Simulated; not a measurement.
**HW₁₄Se₂₈ (cell with a defect): density, localisation and related maps**

The calculation's input:

```
crystal:
  lattice:
    - [8.3024667543, 2.8760588492, 0.0]
    - [-1.6604933509, -8.6281765479, 0.0]
    - [0.0, 0.0, -15.0438374863]
  atoms:
    - { symbol: W, position: [0.3333333333, 0.6666666667, 0.25] }
    - { symbol: W, position: [0.7619047619, 0.8095238095, 0.25] }
    - { symbol: W, position: [0.4761904762, 0.380952381, 0.25] }
    - { symbol: W, position: [0.1904761905, 0.9523809524, 0.25] }
    - { symbol: W, position: [0.9047619048, 0.5238095238, 0.25] }
    - { symbol: W, position: [0.619047619, 0.0952380952, 0.25] }
    - { symbol: W, position: [0.0476190476, 0.2380952381, 0.25] }
    - { symbol: W, position: [0.0952380952, 0.4761904762, 0.75] }
    - { symbol: W, position: [0.5238095238, 0.619047619, 0.75] }
    - { symbol: W, position: [0.2380952381, 0.1904761905, 0.75] }
    - { symbol: W, position: [0.9523809524, 0.7619047619, 0.75] }
    - { symbol: W, position: [0.6666666667, 0.3333333333, 0.75] }
    - { symbol: W, position: [0.380952381, 0.9047619048, 0.75] }
    - { symbol: W, position: [0.8095238095, 0.0476190476, 0.75] }
    - { symbol: Se, position: [0.0952380952, 0.4761904762, 0.1384570018] }
    - { symbol: Se, position: [0.5238095238, 0.619047619, 0.1384570018] }
    - { symbol: Se, position: [0.2380952381, 0.1904761905, 0.1384570018], spin: 0.143 }
    - { symbol: Se, position: [0.9523809524, 0.7619047619, 0.1384570018], spin: 0.143 }
    - { symbol: Se, position: [0.6666666667, 0.3333333333, 0.1384570018] }
    - { symbol: Se, position: [0.380952381, 0.9047619048, 0.1384570018] }
    - { symbol: Se, position: [0.8095238095, 0.0476190476, 0.1384570018], spin: 0.143 }
    - { symbol: Se, position: [0.3333333333, 0.6666666667, 0.6384570018] }
    - { symbol: Se, position: [0.7619047619, 0.8095238095, 0.6384570018] }
    - { symbol: Se, position: [0.4761904762, 0.380952381, 0.6384570018] }
    - { symbol: Se, position: [0.1904761905, 0.9523809524, 0.6384570018] }
    - { symbol: Se, position: [0.9047619048, 0.5238095238, 0.6384570018] }
    - { symbol: Se, position: [0.619047619, 0.0952380952, 0.6384570018] }
    - { symbol: Se, position: [0.0476190476, 0.2380952381, 0.6384570018] }
    - { symbol: Se, position: [0.0952380952, 0.4761904762, 0.3615429982] }
    - { symbol: Se, position: [0.5238095238, 0.619047619, 0.3615429982] }
    - { symbol: Se, position: [0.2380952381, 0.1904761905, 0.3615429982] }
    - { symbol: Se, position: [0.9523809524, 0.7619047619, 0.3615429982] }
    - { symbol: Se, position: [0.6666666667, 0.3333333333, 0.3615429982] }
    - { symbol: Se, position: [0.380952381, 0.9047619048, 0.3615429982] }
    - { symbol: Se, position: [0.8095238095, 0.0476190476, 0.3615429982] }
    - { symbol: Se, position: [0.3333333333, 0.6666666667, 0.8615429982] }
    - { symbol: Se, position: [0.7619047619, 0.8095238095, 0.8615429982], spin: 0.143 }
    - { symbol: Se, position: [0.4761904762, 0.380952381, 0.8615429982] }
    - { symbol: Se, position: [0.1904761905, 0.9523809524, 0.8615429982], spin: 0.143 }
    - { symbol: Se, position: [0.9047619048, 0.5238095238, 0.8615429982] }
    - { symbol: Se, position: [0.619047619, 0.0952380952, 0.8615429982] }
    - { symbol: Se, position: [0.0476190476, 0.2380952381, 0.8615429982], spin: 0.143 }
    - { symbol: H, position: [0.0, 0.0, 0.0], spin: 0.143 }
  host:
    lattice:
      - [3.3209867017, 0.0, 0.0]
      - [-1.6604933508, 2.8760588493, 0.0]
      - [0.0, 0.0, 15.0438374863]
    atoms:
      - { symbol: W, position: [0.6666666667, 0.3333333333, 0.75] }
      - { symbol: W, position: [0.3333333333, 0.6666666667, 0.25] }
      - { symbol: Se, position: [0.3333333333, 0.6666666667, 0.8615429982] }
      - { symbol: Se, position: [0.6666666667, 0.3333333333, 0.3615429982] }
      - { symbol: Se, position: [0.3333333333, 0.6666666667, 0.6384570018] }
      - { symbol: Se, position: [0.6666666667, 0.3333333333, 0.1384570018] }
basis:
  ecutwfc: 420
  xc_grid: 2
kpoints:
  mp_grid: { grid: [2, 2, 2], shift: [0.0, 0.0, 0.0] }
hamiltonian:
  xc: pbe
scf:
  occupations: { method: gaussian, width: 0.01 }
output:
  forces: true
  stress: false
  eigenvalues: true
  populations: true
  charged_corrections:
    defect_position: [0.0, 0.0, 0.0]
    epsilon: [[13.4591, 0.0, 0.0], [0.0, 13.4591, 0.0], [0.0, 0.0, 4.0467]]
  write_density: true
  write_potential: true
  elf: true
  volumetric_format: npy
magnetization:
  spin_polarized: true
relax:
  adjacent_minimum: "off"
  f_tol: 0.025
  max_steps: 45
```

Run with:

```sh
dft run input.yaml --threads 4 --pin off --max-ram 10240MiB --backend cpu --events-out ev --progress --plain --runs-dir out
```

The fields are those of the run's last geometry, not of the input's.

Spin-polarised.

Theory: DFT PBE, scalar-relativistic, plane waves, PAW.

Core electrons are frozen (PAW), and the valence fields are smoothed inside the atomic spheres.

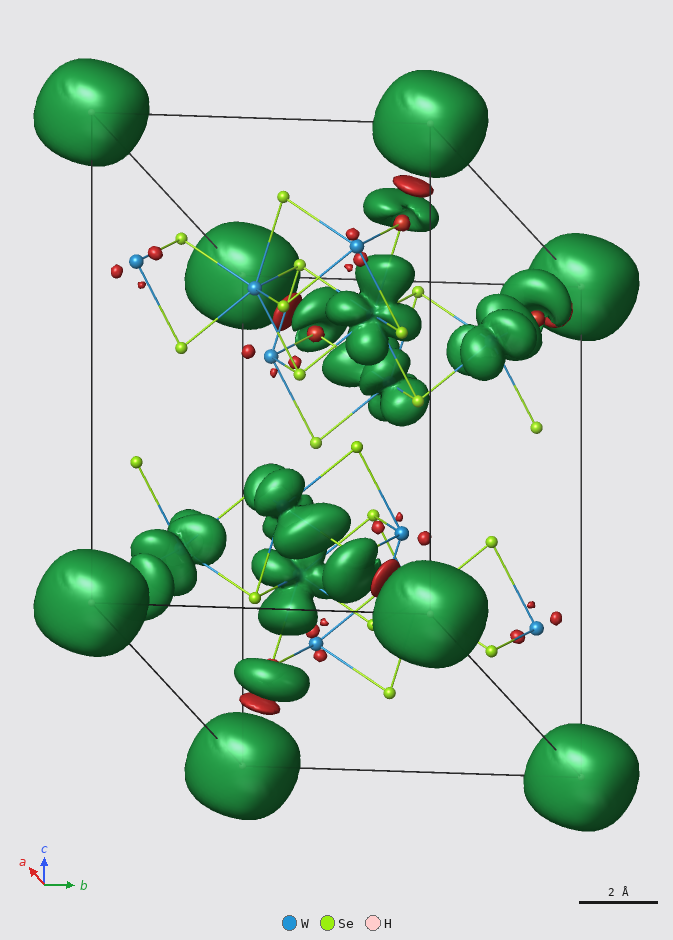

Figure 1. Isosurfaces of the spin density (up minus down) at +0.003 (green) and −0.003 e/Å³ (red), seen at an oblique angle. Sticks mark near contacts.

Describe the spin distribution.

The largest spin moments sit on H: +0.6 μB in one cell of 43 atoms: with much of the spin spread outside that site. The cell of the calculation (43 atoms) carries 1.0 μB of net spin moment.

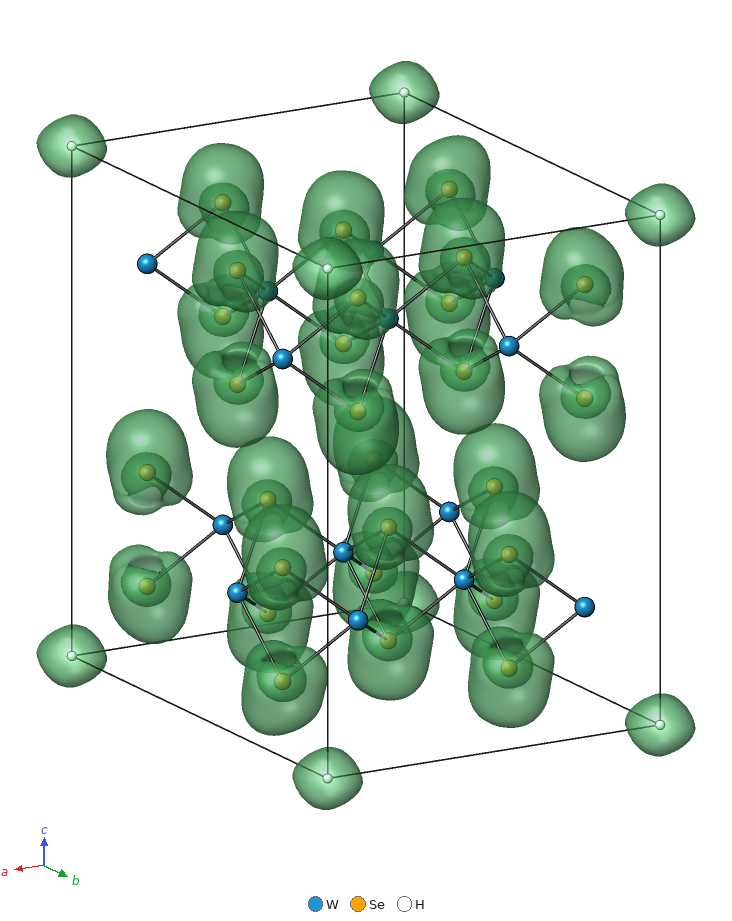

Figure 2. Isosurface of the ELF at 0.7 (green), seen at an oblique angle. Only the valence region is drawn (cores and ρ < 0.01 e/Å³ removed). Sticks mark near contacts.

Where are the electrons localised?

At this value the surface marks out one region around a hydrogen nucleus and 28 regions wrapped around Se (the valence shell of each), counted in one cell of 43 atoms. Regions shared between cells count once. Profiles from the grid: W–Se (2.55 Å): the ELF is about 0.55 at the midpoint. Se–H (2.71 Å): the ELF climbs to about 1 towards the hydrogen, as it does in any bond to H.

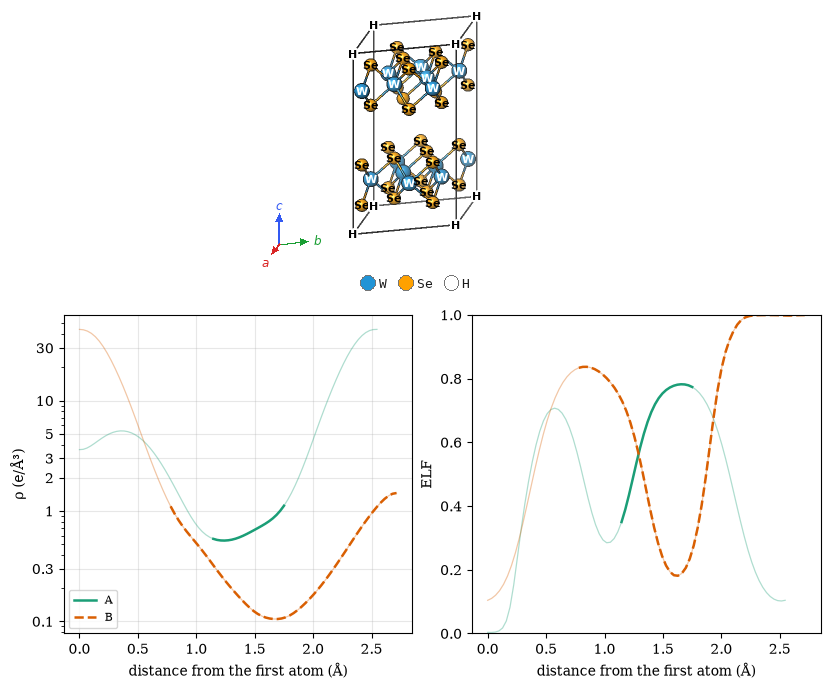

Figure 3. Valence pseudo-density and ELF along straight lines between neighbouring atoms. Thin, pale parts lie inside the atomic spheres. The structure is drawn too.

Which curve belongs to which contact (Se–H and W–Se)? The first atom named is at distance zero.

Curve A: W–Se (2.55 Å): ρ at the midpoint is about 0.54 e/Å³; the ELF is about 0.55 at the midpoint. Curve B: Se–H (2.71 Å): ρ is about 0.17 e/Å³ halfway; the ELF climbs to about 1 towards the hydrogen.

Does the calculation make it a metal, or give it a gap?

It is gapped, with a Kohn–Sham gap of 0.87 eV on the k-point mesh, an upper bound to the gap of this method.

The PBE relaxation behind this (43 atoms in its input) took 22 min on 4 threads of Arm Neoverse N1, with a peak memory of 7 GiB. The machine was shared, and the program was a development build.
